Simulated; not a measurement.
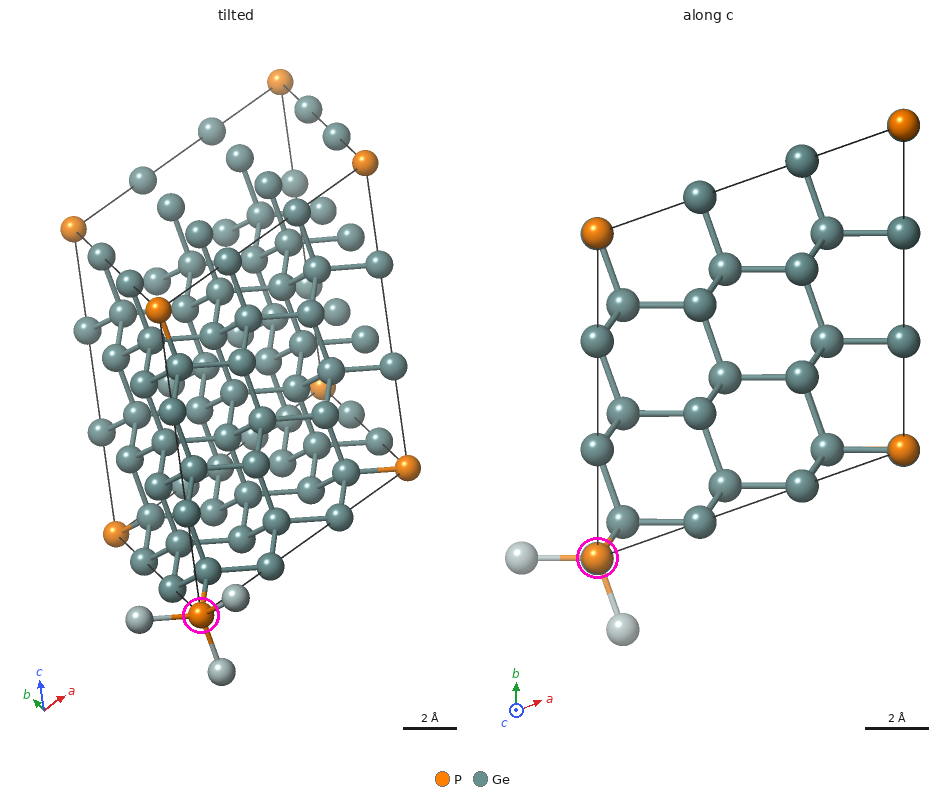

Drawn in the ball-and-stick manner and seen slightly off an axis and along the c axis. One simulation cell is framed, with atoms on its boundary repeated. The neighbours of the ringed atom that lie outside the box are added in fainter colours.

Cell dimensions are a = 12.001 Å, b = 12.001 Å, c = 12.001 Å, α = 60.00°, β = 60.00°, γ = 60.00°.

The composition is Ge53P.

**What kind of lattice is this?**

Face-centred cubic.

**Identify the circled atom and its coordination.**

It is the only phosphorus atom in the cell, bonded to four Ge in a tetrahedral arrangement at about 2.4 Å.

**Does the bonding give isolated units, chains, sheets or a framework?**

The bonds build a three-dimensional framework.

The starting point was a structure as deposited in the Crystallography Open Database, repeated into a supercell with a point defect put in. The atoms were relaxed in a fixed cell with DFT, PBE, plane-wave PAW, scalar-relativistic, frozen cores.

The run behind this (54 atoms in its input) took 2.7 min (wall time) on 4 threads of Intel Xeon Platinum 8488C (Sapphire Rapids), with a peak memory of 5.5 GiB. The host was shared, and the program was a development build.
